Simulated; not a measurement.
Here is a crystal structure:

```
Mo S
1.0
     2.94761    0.00000    0.00000
    -1.47381    2.55271    0.00000
     0.00000    0.00000    5.89750
Mo S
1 2
Direct
  0.00000 0.00000 0.00000
  0.33333 0.66667 0.26849
  0.33333 0.66667 0.73151
```

Summarise the structure in words.

Answer. Its composition is MoS$_{2}$. Its lattice is primitive hexagonal, its space group P-6m2 (No. 187). The cell comprises 1 formula unit: 1 Mo, 2 S. Around each Mo lie six S in a trigonal prismatic arrangement at 2.32 Å. The neighbours of S are three Mo in a trigonal pyramidal arrangement at 2.32 Å. Some metal-metal contacts may not be counted. The contacts within bonding distance build MoS2 layers parallel to (001).

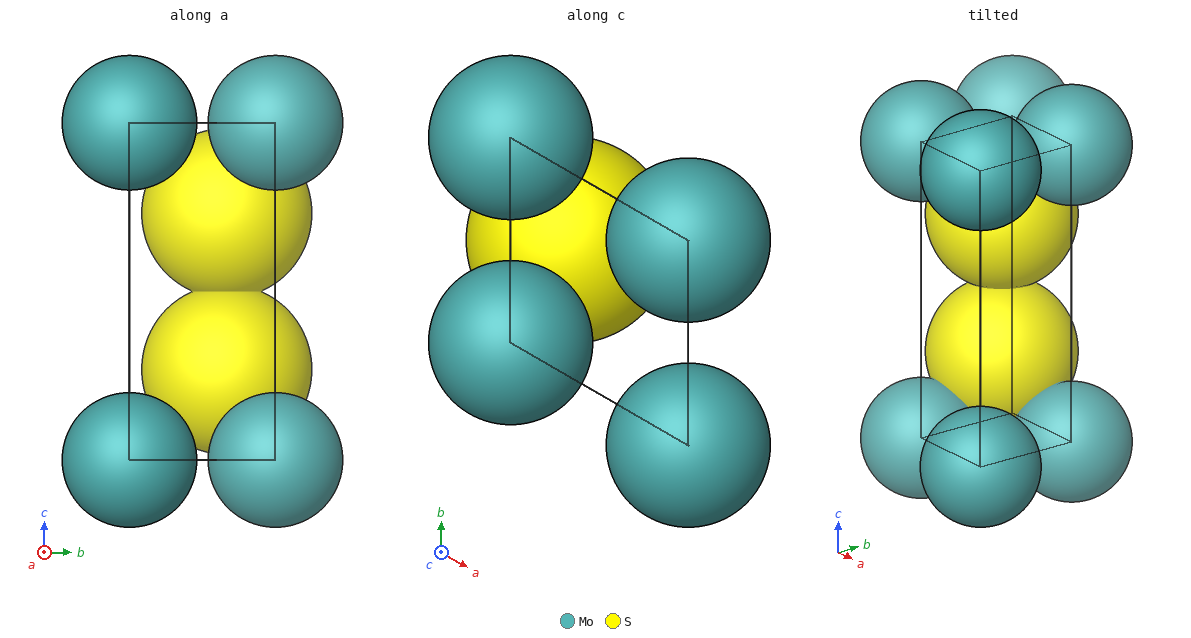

Structure drawing (space-filling), viewed along the a axis, along the c axis and slightly off an axis. The frame is the conventional unit cell; atoms at its boundary are shown with their periodic copies. Colours: molybdenum teal, sulfur yellow.

Starting structure: a structure listed in the Materials Project. Earlier steps of the study may have refined or changed the cell and positions. It was run through an electronic-structure code as a DFT input.

At this level of theory the cell isn't at rest (compressed, at 30 GPa), so its distances can differ from those at equilibrium, the more so the softer the solid.

The run behind this (3 atoms in its input, 2 SCF iterations) took 8.4 s on one thread of Arm Neoverse V2, with a peak memory of 0.34 GiB. Command: `dft run input.yaml --threads 1 --pin off --max-ram 2560MiB --backend cpu --events-out ev --progress --plain --runs-dir out`. The host was shared, so the time is rough. The program was a development build.
